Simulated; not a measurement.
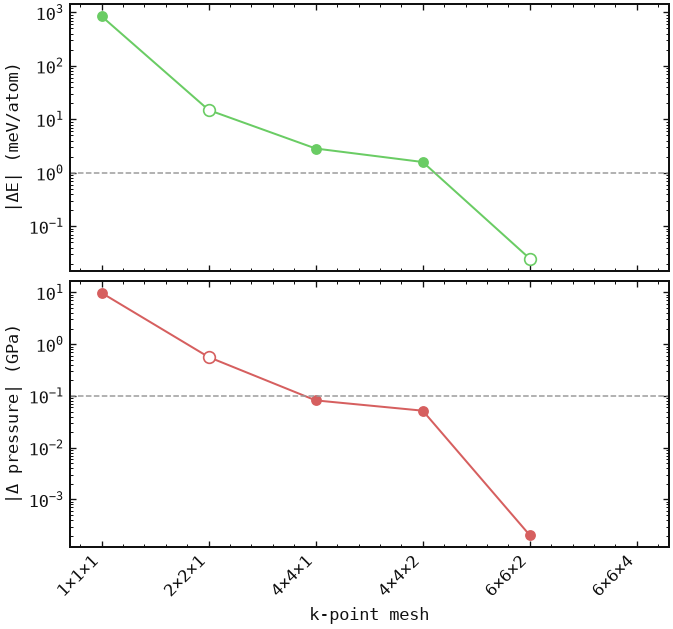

Scan of the k-point mesh.
- system: SnO (P1, 8 atoms in the cell)
- method: DFT PBE, scalar-relativistic, plane waves, PAW; cutoff 420 eV, Gaussian smearing of 0.02 eV
ΔE is the free energy less its value at the densest setting, 6×6×4.
Dashed lines or grey bands mark the tolerance: 1 meV/atom and 0.1 GPa.
On logarithmic panels, open markers lie below the reference value and filled ones above.
The atoms sit off their equilibrium sites.

Q: What is enough for the free energy to 1 meV/atom?

A: The free energy is within 1 meV/atom of the densest setting's value from 6×6×2 on. It is off by 840 meV/atom at 1×1×1, 2.8 meV/atom at 4×4×1 and 1.6 meV/atom at 4×4×2. The system has a gap, so the error falls steeply with the mesh.

Q: And the pressure, to 0.1 GPa?

A: The pressure is within 0.1 GPa of the densest setting's value from 4×4×1 on. It is off by 9.8 GPa at 1×1×1 and 0.56 GPa at 2×2×1.

Cost: 6 timed runs behind this (PBE single point; inputs of 8 atoms) needed 3.3 to 44 s of wall time each (median 10 s), on 2 threads of Intel Xeon at 2.5 GHz (Skylake/Cascade Lake). The hosts were shared, and the program was a development build.
